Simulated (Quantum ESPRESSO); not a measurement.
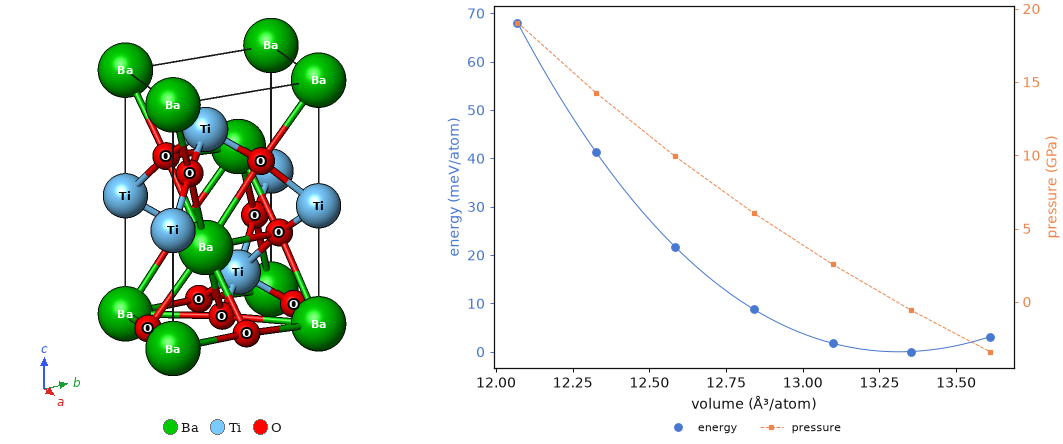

Figure. Energy and pressure against volume for BaTiO₃, space group R3m (No. 160). The conventional cell is drawn beside the plot.

A third-order Birch–Murnaghan fit gives V0 = 13.31 Å³/atom, B0 = 157 GPa and B′ = 4.5. The energy is 68.09 meV/atom at volume 12.07 Å³/atom and 3.13 meV/atom at 13.61 Å³/atom; the lowest computed point is at volume 13.35 Å³/atom (0.06 meV/atom). The pressure falls from 19.06 GPa at volume 12.07 Å³/atom to −3.41 GPa at 13.61 Å³/atom, and changes sign near 13.31 Å³/atom.

Computed with Quantum ESPRESSO 7.5: plane-wave DFT, no spin polarisation; energies at scaled volumes of the given cell, shape and fractions fixed, counted from the fit's minimum, third-order Birch-Murnaghan fit. Level: PBE.

k mesh 7×7×7; occupations Fermi–Dirac; smearing width 0.05 eV; potentials GBRV 1.5 PBE; wave cutoff 612.3 eV; density cutoff 4898 eV.

Cell as given: a = 4.004 Å, b = 4.004 Å, c = 4.004 Å, α = 89.84°, β = 89.84°, γ = 89.84°; 5 atoms.

Note: the atomic fractions, and in a volume scan the shape, are frozen while scaling, which makes layered, chain and framework solids too stiff.

Time and hardware: the PBE equation of state behind this (5 atoms in its input) took 5 min (wall time) on 2 MPI ranks of Intel Xeon Platinum 8259CL (Skylake/Cascade Lake). The command was `OMP_NUM_THREADS=1 mpirun -n 2 pw.x -nk 2 -in pw.in > pw.out`. The host was shared, so the time is rough.
